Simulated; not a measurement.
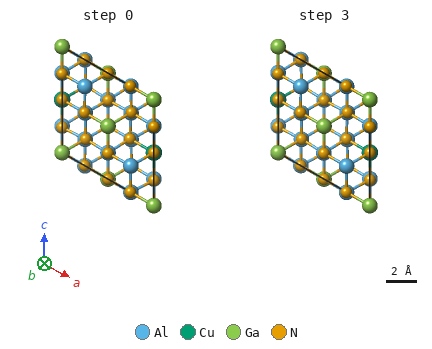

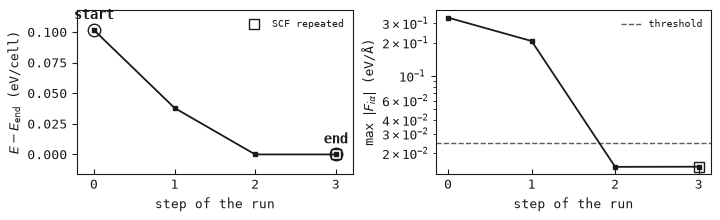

First and last geometry of a relaxation of a defect cell of composition Al$_{12}$Ga$_{3}$CuN$_{16}$ (cell charge +1), with the history of the run. A ball-and-stick model of the cell of the calculation, seen along the b axis.

Case: Cu on a Ga site (a), charge +1, atoms relaxed at the host's cell.

These are results of an electronic-structure code, DFT PBE, scalar-relativistic, plane waves, PAW, not measurements. Settings: plane-wave cutoff 420 eV; k-point mesh 2 × 2 × 2; occupations gaussian; smearing width 0.01 eV; mesh shifted by (0.5, 0.5, 0.5); collinear spin; atoms relaxed in a fixed cell; force threshold 0.025 eV/Å; at most 45 steps.

What do the curves and the structures tell?

Answer. It converged. The energy falls by 0.102 eV per cell of the calculation in 2 accepted moves (3 points after the start). The largest force component goes from 0.34 to 0.015 eV/Å. 1 step only repeated the SCF at the same geometry. The largest moves, 0.030 Å, are those of N atoms. By element the largest moves are N 0.030 Å, Al 0.023 Å. Cu and Ga stay in place. The cell stays as it was. Some distances before and after: Al–N 1.900 → 1.931 Å, Cu–N 2.005 → 1.975 Å, Al–N 1.904 → 1.894 Å, Al–N 1.912 → 1.907 Å.

Limits of the set-up: the periodic images lie only 7.7 Å apart, so the values are limited by the cell's size; the cell is charged, on a uniform background, and energies carry no finite-size correction.

Run time: the PBE relaxation behind this (32 atoms in its input) took 39 s on 4 threads of Intel Xeon Platinum 8488C (Sapphire Rapids), with a peak memory of 1.2 GiB. Command: `dft run input.yaml --threads 4 --pin off --max-ram 10240MiB --backend cpu --events-out ev --progress --plain --runs-dir out`. The machine was shared with other jobs. The program was a development build.
